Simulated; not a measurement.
**Run report: GaAs (charge +0.5), geometry relaxation**

System: GaAs (2 atoms in the cell, total charge +0.5).
Method: DFT, PBEsol, plane waves, PAW, no spin polarisation.

The structure derives from an entry of the Crystallography Open Database. Some settings of this run were made unusual or wrong on purpose. Figures and captions count atoms from 1; the log counts them from 0 in places.

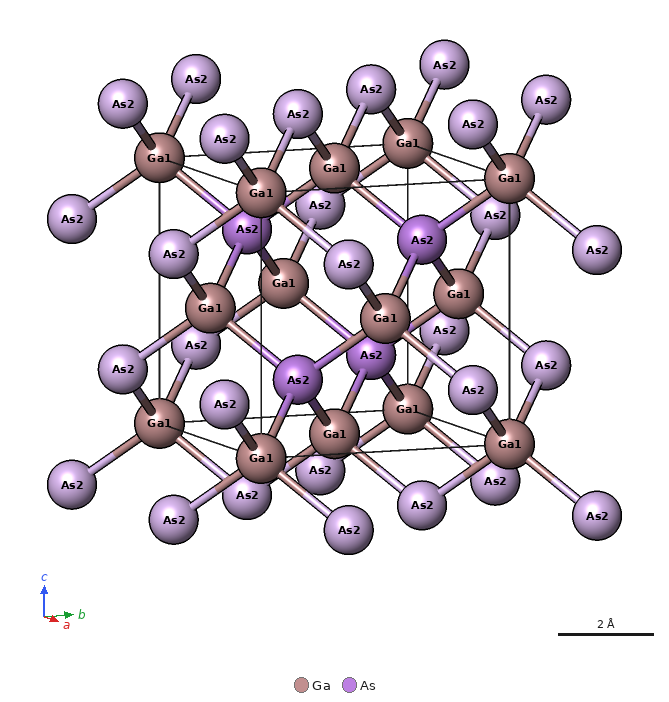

The input geometry (ball-and-stick view of the cell 4 times as large as that of the calculation, set on its symmetry axes, seen slightly off an axis; neighbours outside the cell are drawn fainter; atoms are numbered from 1 in the order of the input). An atom can appear more than once, as a periodic image.

## Input
```yaml
crystal:
  lattice:
    - [0.0, 2.82685, 2.82685]
    - [2.82685, 0.0, 2.82685]
    - [2.82685, 2.82685, 0.0]
  atoms:
    - { symbol: Ga, position: [0.0, 0.0, 0.0] }
    - { symbol: As, position: [0.25, 0.25, 0.25] }
basis:
  ecutwfc: 420
kpoints:
  mp_grid: { grid: [12, 12, 12] }
hamiltonian:
  xc: pbesol
scf:
  occupations: { method: gaussian, width: 0.02 }
  max_iter: 100
output:
  forces: true
  eigenvalues: true
  stress: true
relax:
  adjacent_minimum: "off"
  f_tol: 0.005
  max_steps: 80
  cell: { stress_tol: 0.05 }
total_charge: 0.5
```

Run on 4 threads of Arm Neoverse V1, 24 GiB of memory available, shared host.

Launch command:
```bash
dft run input.yaml --threads 4 --pin off --max-ram 11264MiB --backend cpu --events-out ev --progress --plain --runs-dir out
```

## What the program printed
```
The last accepted step is kept in [file] (removed where the run ends without a failure and the disk answers)
Engine: dft, aarch64-unknown-linux-gnu
Pseudopotentials: kind: paw
Pseudopotential: Ga, paw, valence charge 13, recommended cutoff 420 eV (normal), Ga.paw
Pseudopotential: As, paw, valence charge 15, recommended cutoff 420 eV (normal), As.paw
Functional definition: PBEsol
  exchange = pbesol_x
  correlation = pbesol_c
Crystal: 2 atoms, lattice volume = 45.179 Å³
Basis set: ecut = 420 eV, 893 PW (Γ), exchange–correlation on 54×54×54 points (8 copies of the dense FFT grid, shifted against one another)
Bands: 18, of which v1, the nominal top of the filled ones, is band 14 counted from 1 (13 counted from 0)
Symmetry: 24 space group operations
Space group: F-43m (ITA 216), of the structure as read, at distance tolerance 3.6e-5 Å
k-points: 72 of 1728 (time reversal used)
Non-local potential: Ga, projectors of the file, l = 0: 2, l = 1: 2, l = 2: 3, l = 3: 1
Non-local potential: As, projectors of the file, l = 0: 2, l = 1: 2, l = 2: 3, l = 3: 1
PAW form: soft (Blöchl's): semilocal exchange-correlation on the pseudo side does not see the compensation charge
PAW frozen core: Ga, regenerated for the run's functional, and the local potential with it (the file was generated under x = pbe(κ = 0.804, μ = 0.2195149727645171), c = pbe(β = 0.06672455060314922))
PAW frozen core: As, regenerated for the run's functional, and the local potential with it (the file was generated under x = pbe(κ = 0.804, μ = 0.2195149727645171), c = pbe(β = 0.06672455060314922))
PAW one-centre angular grid: Ga, 590 points (default); XC on 64 Gauss nodes
PAW one-centre angular grid: As, 590 points (default); XC on 64 Gauss nodes
Initial density: superposition of atomic densities (neutral atoms scaled as one to the charged cell's electrons: chi_scale 0, normalization atom), corrected by the library's trained network
Initial wavefunctions: pseudopotential atomic-orbital guess
Functional: x = pbesol(κ = 0.804, μ = 0.12345679012345678), c = pbesol(β = 0.046)
SCF iter   1: F=—  HF=-8561.090755 eV  |F-HF|=—  |Δ(HF+E_count)|=         —  Δρ=6.39e-2  dr2=1.14e0  ethr=1.77e-3  ⟨swp⟩=6.0  Hψ=6284  notcnv=0
preconditioner: auto → LDOS  [metal: Δε(μ)=0.001 eV  Ē_g=17.207 eV  σ=0.020 eV  W_gap=0.04  n_scr=14 (ndim 8)  ℏωp=23.1 eV  f_vac=0.086  D(μ)=2.14/eV (n_scr^D=14)  β→1.0]
SCF iter   2: F=—  HF=-8560.848523 eV  |F-HF|=—  |Δ(HF+E_count)|=   2.42e-1  Δρ=4.60e-2  dr2=4.69e-1  ethr=1.77e-3  ⟨swp⟩=3.0  Hψ=3436  notcnv=0  defer=24
SCF iter   3: F=—  HF=-8560.532407 eV  |F-HF|=—  |Δ(HF+E_count)|=   3.16e-1  Δρ=1.01e-2  dr2=3.47e-2  ethr=1.71e-3  ⟨swp⟩=3.5  Hψ=2888  notcnv=0  defer=24
SCF iter   4: F=—  HF=-8560.500628 eV  |F-HF|=—  |Δ(HF+E_count)|=   3.18e-2  Δρ=1.80e-3  dr2=1.92e-3  ethr=1.26e-4  ⟨swp⟩=2.1  Hψ=2324  notcnv=0  defer=24
SCF iter   5: F=—  HF=-8560.500904 eV  |F-HF|=—  |Δ(HF+E_count)|=   2.76e-4  Δρ=6.45e-4  dr2=2.48e-4  ethr=7.00e-6  ⟨swp⟩=2.0  Hψ=2581  notcnv=0  defer=24
SCF iter   6: F=—  HF=-8560.500624 eV  |F-HF|=—  |Δ(HF+E_count)|=   2.80e-4  Δρ=2.45e-4  dr2=2.39e-5  ethr=9.03e-7  ⟨swp⟩=2.0  Hψ=2503  notcnv=0  defer=24
SCF iter   7: F=—  HF=-8560.500623 eV  |F-HF|=—  |Δ(HF+E_count)|=   6.51e-7  Δρ=4.74e-5  dr2=1.53e-6  ethr=8.70e-8  ⟨swp⟩=2.0  Hψ=1914  notcnv=0  defer=24
SCF iter   8: F=-8560.500623 eV  HF=-8560.500623 eV  |F-HF|=6.92e-9  |Δ(HF+E_count)|=   5.53e-7  Δρ=1.02e-5  dr2=5.62e-8  ethr=3.64e-10  ⟨swp⟩=4.2  Hψ=5821  notcnv=0
SCF 1 converged in 8 iterations: F = -8560.500623 eV  dr2 = 5.62e-8
  greatest PAW one-centre occupation: 0.999 electrons in one spin orbital (limit 2), on the As atom at site 1 (counted from 0), in its partial waves of l = 2
relax step   1: F+E_penalty+E_count = -8560.50062288 eV  Δ(F+E_penalty+E_count) = +0.000e0 eV  max|allowed force component| = 1.399e-16 eV/Å  Δτ_max = 0.0000 Å  P = +2.854 GPa  Ω = 45.179 Å³  (8 SCF iters, dr2 threshold 1.00e-7 eV, accepted)
Crystal: 2 atoms, lattice volume = 46.710 Å³
Basis set: ecut = 420 eV, 941 PW (Γ), exchange–correlation on 54×54×54 points (8 copies of the dense FFT grid, shifted against one another)
Initial density: handed on by an earlier stage of this run
Initial wavefunctions: those handed on with the density
iter 1 solved again at ethr=7.32e-6 eV; its pass at ethr=3.10e-3 eV (dr2=2.01e-3 eV) is discarded
SCF iter   1: F=—  HF=-8560.285151 eV  |F-HF|=—  |Δ(HF+E_count)|=         —  Δρ=1.72e-3  dr2=1.98e-3  ethr=7.32e-6  ⟨swp⟩=1.3  Hψ=7725  notcnv=0
preconditioner: auto → LDOS  [metal: Δε(μ)=0.011 eV  Ē_g=15.306 eV  σ=0.020 eV  W_gap=0.28  n_scr=14 (ndim 8)  ℏωp=22.7 eV  f_vac=0.118  D(μ)=2.01/eV (n_scr^D=14)  β→1.0]
SCF iter   2: F=—  HF=-8560.284741 eV  |F-HF|=—  |Δ(HF+E_count)|=   4.10e-4  Δρ=1.13e-3  dr2=3.06e-4  ethr=7.20e-6  ⟨swp⟩=2.0  Hψ=2232  notcnv=0
SCF iter   3: F=—  HF=-8560.284770 eV  |F-HF|=—  |Δ(HF+E_count)|=   2.94e-5  Δρ=6.55e-4  dr2=1.43e-4  ethr=1.11e-6  ⟨swp⟩=2.0  Hψ=2592  notcnv=0
SCF iter   4: F=—  HF=-8560.284624 eV  |F-HF|=—  |Δ(HF+E_count)|=   1.47e-4  Δρ=1.08e-4  dr2=6.66e-6  ethr=5.20e-7  ⟨swp⟩=2.0  Hψ=1933  notcnv=0
SCF iter   5: F=—  HF=-8560.284623 eV  |F-HF|=—  |Δ(HF+E_count)|=   1.21e-6  Δρ=3.41e-5  dr2=3.12e-7  ethr=2.42e-8  ⟨swp⟩=2.0  Hψ=2271  notcnv=0
SCF iter   6: F=-8560.284623 eV  HF=-8560.284623 eV  |F-HF|=4.28e-8  |Δ(HF+E_count)|=   6.94e-8  Δρ=1.08e-5  dr2=4.58e-8  ethr=7.27e-10  ⟨swp⟩=5.5  Hψ=5988  notcnv=0
SCF 2 converged in 6 iterations: F = -8560.284623 eV  dr2 = 4.58e-8
relax step   2: F+E_penalty+E_count = -8560.28462261 eV  Δ(F+E_penalty+E_count) = +2.160e-1 eV  max|allowed force component| = 5.334e-17 eV/Å  Δτ_max = 0.0000 Å  P = +0.564 GPa  Ω = 46.710 Å³  energy of the carried Pulay correction = -2.478e-4 eV  (6 SCF iters, dr2 threshold 2.00e-7 eV, accepted)
Crystal: 2 atoms, lattice volume = 47.102 Å³
iter 1 solved again at ethr=3.76e-7 eV; its pass at ethr=3.10e-3 eV (dr2=1.03e-4 eV) is discarded
SCF iter   1: F=—  HF=-8560.228305 eV  |F-HF|=—  |Δ(HF+E_count)|=         —  Δρ=4.38e-4  dr2=1.25e-4  ethr=3.76e-7  ⟨swp⟩=2.0  Hψ=7428  notcnv=0
preconditioner: auto → LDOS  [metal: Δε(μ)=0.005 eV  Ē_g=15.305 eV  σ=0.020 eV  W_gap=0.15  n_scr=14 (ndim 8)  ℏωp=22.6 eV  f_vac=0.114  D(μ)=2.07/eV (n_scr^D=14)  β→1.0]
SCF iter   2: F=—  HF=-8560.228279 eV  |F-HF|=—  |Δ(HF+E_count)|=   2.62e-5  Δρ=2.96e-4  dr2=2.13e-5  ethr=3.76e-7  ⟨swp⟩=3.0  Hψ=2274  notcnv=0
SCF iter   3: F=—  HF=-8560.228278 eV  |F-HF|=—  |Δ(HF+E_count)|=   6.90e-7  Δρ=1.62e-4  dr2=9.03e-6  ethr=7.76e-8  ⟨swp⟩=2.0  Hψ=2274  notcnv=0
SCF iter   4: F=—  HF=-8560.228270 eV  |F-HF|=—  |Δ(HF+E_count)|=   8.39e-6  Δρ=4.76e-5  dr2=1.00e-6  ethr=3.28e-8  ⟨swp⟩=2.0  Hψ=1798  notcnv=0
SCF iter   5: F=-8560.228269 eV  HF=-8560.228269 eV  |F-HF|=6.86e-8  |Δ(HF+E_count)|=   5.35e-7  Δρ=1.24e-5  dr2=4.56e-8  ethr=7.27e-10  ⟨swp⟩=3.0  Hψ=5671  notcnv=0
SCF 3 converged in 5 iterations: F = -8560.228269 eV  dr2 = 4.56e-8
relax step   3: F+E_penalty+E_count = -8560.22826915 eV  Δ(F+E_penalty+E_count) = +5.635e-2 eV  max|allowed force component| = 7.864e-17 eV/Å  Δτ_max = 0.0000 Å  P = +0.040 GPa  Ω = 47.102 Å³  energy of the carried Pulay correction = -3.101e-4 eV  (5 SCF iters, dr2 threshold 2.00e-7 eV, accepted)
Basis set: ecut = 420 eV, 941 PW (Γ), exchange–correlation on 60×60×60 points (8 copies of the dense FFT grid, shifted against one another)
Initial wavefunctions: pseudopotential atomic-orbital guess (no wavefunctions were taken with the density)
iter 1 solved again at ethr=3.17e-7 eV; its pass at ethr=3.10e-3 eV (dr2=8.73e-5 eV) is discarded
SCF iter   1: F=—  HF=-8560.227300 eV  |F-HF|=—  |Δ(HF+E_count)|=         —  Δρ=4.62e-4  dr2=2.46e-6  ethr=3.17e-7  ⟨swp⟩=3.0  Hψ=9143  notcnv=0
preconditioner: auto → LDOS  [metal: Δε(μ)=0.012 eV  Ē_g=15.314 eV  σ=0.020 eV  W_gap=0.30  n_scr=14 (ndim 8)  ℏωp=22.6 eV  f_vac=0.110  D(μ)=2.07/eV (n_scr^D=14)  β→1.0]
SCF iter   2: F=—  HF=-8560.228585 eV  |F-HF|=—  |Δ(HF+E_count)|=   1.29e-3  Δρ=4.21e-5  dr2=5.33e-7  ethr=8.96e-9  ⟨swp⟩=2.3  Hψ=2091  notcnv=0
SCF iter   3: F=—  HF=-8560.228584 eV  |F-HF|=—  |Δ(HF+E_count)|=   1.17e-6  Δρ=2.81e-5  dr2=2.18e-7  ethr=1.94e-9  ⟨swp⟩=3.0  Hψ=2301  notcnv=0
SCF iter   4: F=—  HF=-8560.228585 eV  |F-HF|=—  |Δ(HF+E_count)|=   9.11e-7  Δρ=7.38e-6  dr2=2.89e-8  ethr=7.91e-10  ⟨swp⟩=2.0  Hψ=1892  notcnv=0
SCF iter   5: F=—  HF=-8560.228585 eV  |F-HF|=—  |Δ(HF+E_count)|=   8.94e-8  Δρ=1.74e-6  dr2=1.18e-9  ethr=1.05e-10  ⟨swp⟩=2.0  Hψ=1919  notcnv=0
SCF iter   6: F=—  HF=-8560.228585 eV  |F-HF|=—  |Δ(HF+E_count)|=   3.58e-9  Δρ=5.41e-7  dr2=1.85e-10  ethr=4.29e-12  ⟨swp⟩=2.0  Hψ=2274  notcnv=0
SCF iter   7: F=—  HF=-8560.228585 eV  |F-HF|=—  |Δ(HF+E_count)|=  5.64e-11  Δρ=1.89e-7  dr2=2.02e-11  ethr=1.00e-12  ⟨swp⟩=2.0  Hψ=2274  notcnv=0
SCF iter   8: F=-8560.228585 eV  HF=-8560.228585 eV  |F-HF|=3.64e-12  |Δ(HF+E_count)|=  9.09e-12  Δρ=3.13e-8  dr2=5.81e-13  ethr=1.00e-12  ⟨swp⟩=5.0  Hψ=4939  notcnv=0
SCF 4 converged in 8 iterations: F = -8560.228585 eV  dr2 = 5.81e-13
relax step   4: F+E_penalty+E_count = -8560.22858487 eV  Δ(F+E_penalty+E_count) = -3.157e-4 eV  max|allowed force component| = 4.192e-17 eV/Å  Δτ_max = 0.0000 Å  P = +0.045 GPa  Ω = 47.102 Å³  stress off target by 4.51e-2 GPa  SCF on the basis re-selected at this cell (its energy is not comparable with the rows above)  (8 SCF iters)
```

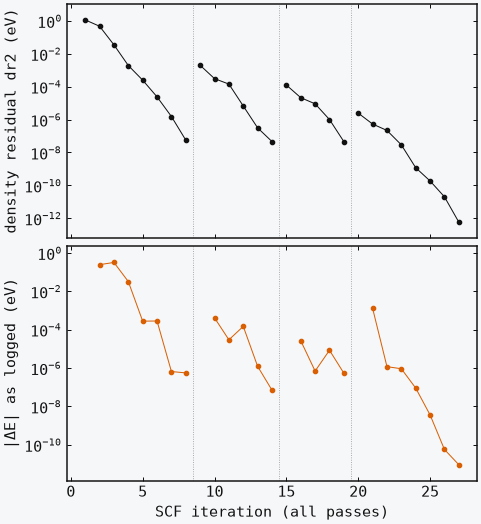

Convergence of the self-consistent field: density residual dr2 and size of the energy change against the SCF iteration. The dotted lines part the SCF passes of the relaxation: geometry steps, rejected trials and re-solves on a re-selected basis. The passes take 8, 6, 5 and 8 iterations.

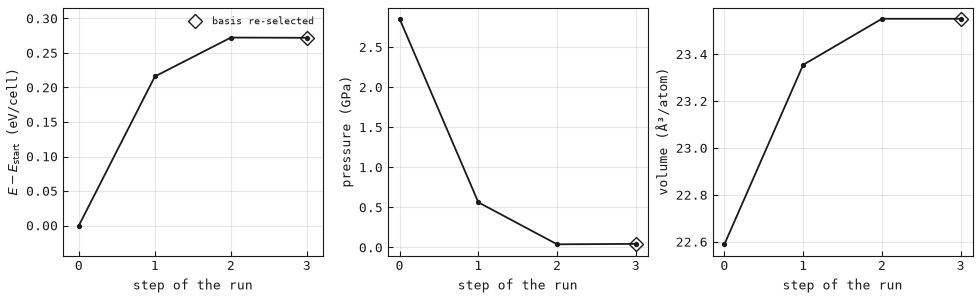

Progress of the relaxation, step by step (the first geometry is step 0 here and step 1 in the log).

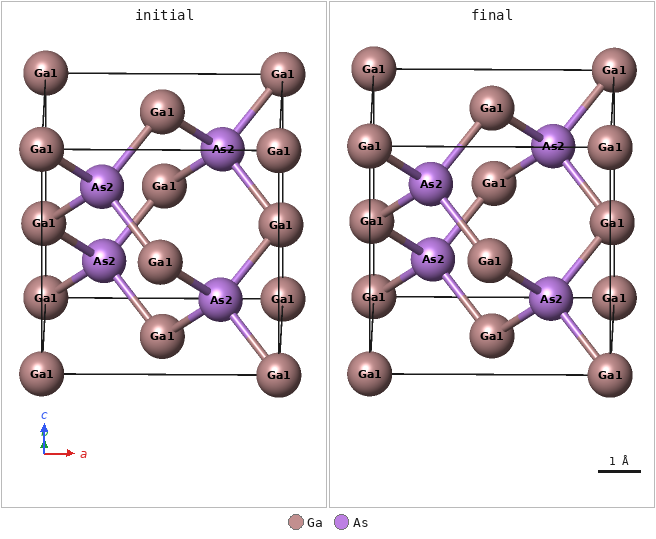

Before (left) and after (right) the relaxation, at one scale (ball-and-stick view of the cell 4 times as large as that of the calculation, set on its symmetry axes, seen at an oblique angle). No atom moves by more than 0.005 Å relative to the cell. The volume changes by +4.3 %, with a = b = c 5.654 → 5.733 Å (+1.4 %). Among the contacts that change: Ga1–As2 2.448 → 2.482 Å. The space group stays F-43m (No. 216). Over 2 geometry steps the energy rises by 0.272 eV per cell of the calculation. All forces vanish by symmetry, so only the cell relaxes. The pressure goes from 2.85 to 0.05 GPa. A last SCF at the same geometry on a re-selected plane-wave basis shifts the energy by −0.3 meV per cell of the calculation. (Atoms are counted from 1 in the order of the input.)

```
basis re-selected at this cell: Δ(F+E_penalty+E_count) = -3.157e-4 eV, ΔP = +0.005 GPa vs the last step (what re-selecting the basis moved, of the pressure what is left beyond the Pulay correction that the steps carried, after the strain that the cell walked since its last selection, with what the two solves' SCF thresholds leave and, on support functions, any second-order correction that the steps lacked; it is no measure of the basis error at this ecutwfc). The dense FFT grid was sized anew with the basis: this SCF ran on 30×30×30 points, the steps before it on 27×27×27, so part of this shift can come from that change (see relax.cell in the input reference). This SCF's stress stands 4.51e-2 GPa from its target on what of the cell is left free (relax.cell.stress_tol is 5.00e-2 GPa) and its largest allowed force component is 4.19e-17 eV/Å (relax.f_tol is 5.00e-3 eV/Å): within both
SCF converged after 8 iterations
Free energy (F): -8560.228585 eV
Harris-Foulkes:  -8560.228585 eV  (|F-HF|=3.64e-12)
Internal energy: -8560.228171 eV  (E = F + TS)
E sigma→0 (E₀):  -8560.228378 eV
Entropy (-TS):   -0.000414 eV (-0.207 meV/atom)
Fermi energy:    6.321658 eV
--- Per-component energies (eV) ---
  E_band       = -338.719298
  E_kinetic    = 211.916481
  E_local      = -3973.902716  (includes V_loc(G=0)·N_el)
  E_nonlocal   = -242.806343
  E_hartree    = 1988.555579
  E_xc         = -141.446624
  E_vxc        = -129.872421  (∫ρ·V_xc dr)
  E_paw        = -3742.884044  (= ΣΔE_a)
  E_vpaw       = -181.165320  (= ΣTr[D̂ρ^β])
  E_aug_tail   = -0.000119  (compensation charges beyond the density's cutoff)
  E_ewald      = -2661.489791
  E_core_change = 1.829407  (= ΣΔE_core)
  E_smearing   = -0.000414  (= −TS)
  E_closure    = 0.000000  (closes the sum)
  E_deformation_potential = 6.784985  (in the stress; not in F)
  Σ components = -8560.228585   (vs F -8560.228585, Δ=0.00e0)
--- Forces (eV/Å), atoms counted from 1 ---
  atom   1  Ga     0.00000000    -0.00000000    -0.00000000
  atom   2  As     0.00000000     0.00000000     0.00000000
  max |Σ_I F_I| component: 7.34e-17 eV/Å
--- Stress (GPa, compression-positive) ---
        0.045103       0.000000       0.000000
        0.000000       0.045103       0.000000
        0.000000       0.000000       0.045103
  P = ⅓ Tr σ = 0.0451 GPa (0.451 kbar)
--- Band table (eV; the first three rows and the last of 72) ---
  k-point 0: bands = ["-28.1168", "-28.1168", "-28.1168", "-28.1078", "-28.1078", "-7.2695", "-7.2695", "-7.2695", "-7.1956", "-7.1956", "-5.0596", "7.3669", "7.3669", "7.3669", "7.5860", "11.2876", "11.2876", "11.2876"]
  k-point 1: bands = ["-28.1168", "-28.1168", "-28.1168", "-28.1077", "-28.1077", "-7.2752", "-7.2681", "-7.2681", "-7.1957", "-7.1957", "-4.9838", "6.1170", "7.2674", "7.2674", "8.5275", "11.3979", "11.4411", "11.4411"]
  k-point 2: bands = ["-28.1168", "-28.1167", "-28.1167", "-28.1077", "-28.1077", "-7.2900", "-7.2644", "-7.2644", "-7.1958", "-7.1958", "-4.7636", "4.7093", "7.0287", "7.0287", "8.9037", "11.7931", "11.7931", "12.0449"]
  k-point 71: bands = ["-28.1166", "-28.1163", "-28.1154", "-28.1078", "-28.1073", "-7.3623", "-7.2421", "-7.2305", "-7.2051", "-7.1923", "-2.7796", "1.0285", "4.1505", "4.3528", "11.8549", "12.2622", "12.8298", "13.6212"]
--- Relaxed structure (3 steps of the walk, 3 accepted, 1 SCFs on fresh bases) ---
  F+E_penalty+E_count = -8560.22858487 eV   max|allowed force component| = 4.192e-17 eV/Å   (the final SCF, on the basis selected at the relaxed cell)
  cell:  # Å, volume = 47.1022 Å³
    - [8.152595252632945e-34, 2.86640161747786, 2.86640161747786]
    - [2.86640161747786, 2.0381488131582357e-33, 2.86640161747786]
    - [2.86640161747786, 2.86640161747786, 3.261038101053177e-33]
  atoms:
    - { symbol: Ga, position: [-2.852939364353096e-34, 4.981998591482272e-34, 2.852939364353096e-34] }
    - { symbol: As, position: [0.24999999999999997, 0.24999999999999997, 0.24999999999999997] }
```

## Trajectory as extended XYZ (Å, eV, eV/Å), 4 frames, from step=1 to step=4
```
2
Lattice="0.0000 2.8268 2.8268 2.8268 0.0000 2.8268 2.8268 2.8268 0.0000" Properties=species:S:1:pos:R:3:forces:R:3 step=1 energy=-8560.50062 pressure_GPa=2.85
Ga    0.0000    0.0000    0.0000    0.0000   0.0000   0.0000
As    1.4134    1.4134    1.4134    0.0000   0.0000   0.0000
2
Lattice="0.0000 2.8584 2.8584 2.8584 0.0000 2.8584 2.8584 2.8584 0.0000" Properties=species:S:1:pos:R:3:forces:R:3 step=2 energy=-8560.28462 pressure_GPa=0.56
Ga    0.0000    0.0000    0.0000    0.0000   0.0000   0.0000
As    1.4292    1.4292    1.4292    0.0000   0.0000   0.0000
2
Lattice="0.0000 2.8664 2.8664 2.8664 0.0000 2.8664 2.8664 2.8664 0.0000" Properties=species:S:1:pos:R:3:forces:R:3 step=3 energy=-8560.22827 pressure_GPa=0.04
Ga    0.0000    0.0000    0.0000    0.0000   0.0000   0.0000
As    1.4332    1.4332    1.4332    0.0000   0.0000   0.0000
2
Lattice="0.0000 2.8664 2.8664 2.8664 0.0000 2.8664 2.8664 2.8664 0.0000" Properties=species:S:1:pos:R:3:forces:R:3 step=4 energy=-8560.22859 pressure_GPa=0.05
Ga    0.0000    0.0000    0.0000    0.0000   0.0000   0.0000
As    1.4332    1.4332    1.4332    0.0000   0.0000   0.0000
```

## What the run reported

| quantity | value |
| --- | --- |
| outcome | converged |
| space group (tolerance 0.01 Å) | F-43m (216) |
| electrons treated | 27.500 |
| free energy | −8560.2286 eV |
| Fermi energy | 6.322 eV |
| gap on the k-point mesh | none (metallic) |
| pressure | 0.05 GPa |
| final volume | 47.10 Å³ |
| largest force (length of the vector) at the end | under 0.001 eV/Å |
| final cell | a = 4.054 Å, b = 4.054 Å, c = 4.054 Å, α = 60.00°, β = 60.00°, γ = 60.00° |
| wall time | 8.1 s (CPU time 30 s) |
| peak memory | 0.44 GiB |

A setting was made wrong on purpose: a charge that the system can't hold (`total_charge`). So large a charge makes the cell unphysical, and its energy depends on the uniform background. The run converged all the same; its numbers are those of the faulty input and shouldn't be used. The cell is charged and computed with a neutralising background, so its energy and pressure depend on the cell and aren't those of a real crystal.
